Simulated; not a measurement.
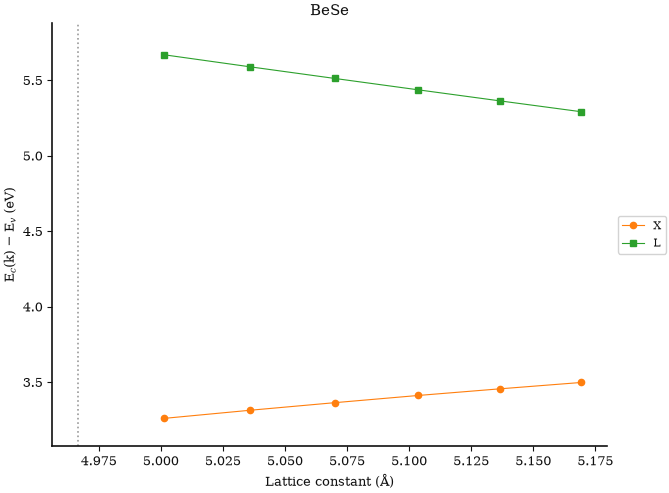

Lowest conduction level at each named k point, counted from the valence-band top at Γ. One run is left out (dotted line).

System: zincblende BeSe, space group F-43m (No. 216), 2 atoms in the primitive cell. The cell is scaled uniformly. HSE06, built-in PAW, no spin polarisation, no spin-orbit coupling, 6×6×6 k mesh, 420 eV cutoff, Fermi-Dirac smearing of 0.05 eV.

```csv
cell,X (eV),L (eV)
a = 5.001 Å,3.26,5.67
a = 5.036 Å,3.31,5.59
a = 5.070 Å,3.36,5.51
a = 5.104 Å,3.41,5.44
a = 5.137 Å,3.46,5.36
a = 5.169 Å,3.50,5.29
```

What does the missing run, at a = 4.967 Å, give?

Fits through the other points against the logarithm of the volume give 3.21 eV at X and 5.75 eV at L (straight lines). The run itself gives 3.20 and 5.75 eV, within 0.01 eV of the estimates.

Spin-orbit coupling is left out, which matters for Se. The PAW data sets were made with another functional. Γ is left out: the lowest level there has a kink along the series, as when two levels cross.

Wall times with 2 atoms in the input: HSE06 single point (6 runs), 10 to 16 s each; HSE06 band structure, 39 s. They ran on one NVIDIA H100 GPU, with 2 threads of AMD EPYC 7R13 (Zen 3). This isn't a like-for-like benchmark. The hosts were shared with other jobs. The program was a development build.
